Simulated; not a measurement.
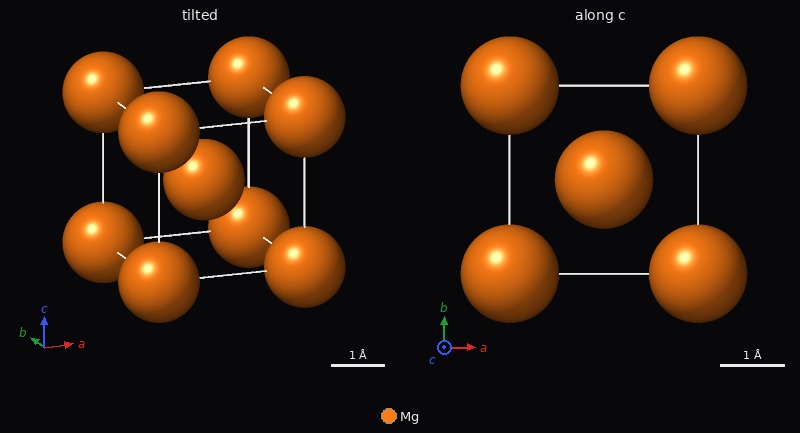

The figure gives a spheres-only picture of the atoms, viewed slightly off an axis and along the c axis. The lines enclose the conventional unit cell; boundary atoms appear with their images.

Cell dimensions are a = 2.95 Å, b = 2.95 Å, c = 2.95 Å, α = 90.00°, β = 90.00°, γ = 90.00°.

**How many atoms make up the cell?**

2 (magnesium), counting shared atoms by their share.

**What kind of lattice is this?**

Body-centred cubic.

**Determine the space group.**

Im-3m (No. 229), with Mg on 2a.

**What is the name of this structure type?**

Body-centred cubic (W type).

Its origin is a structure as deposited in the Crystallography Open Database. It was run through an electronic-structure code as a DFT input.

At this level of theory the cell isn't at rest (compressed, at 63 GPa), so its distances can differ from those at equilibrium, the more so the softer the solid.

The run behind this took 0.74 s of wall time on 2 threads of Arm Neoverse V1, with a peak memory of 0.25 GiB. The host was shared with other jobs. The program was a development build.
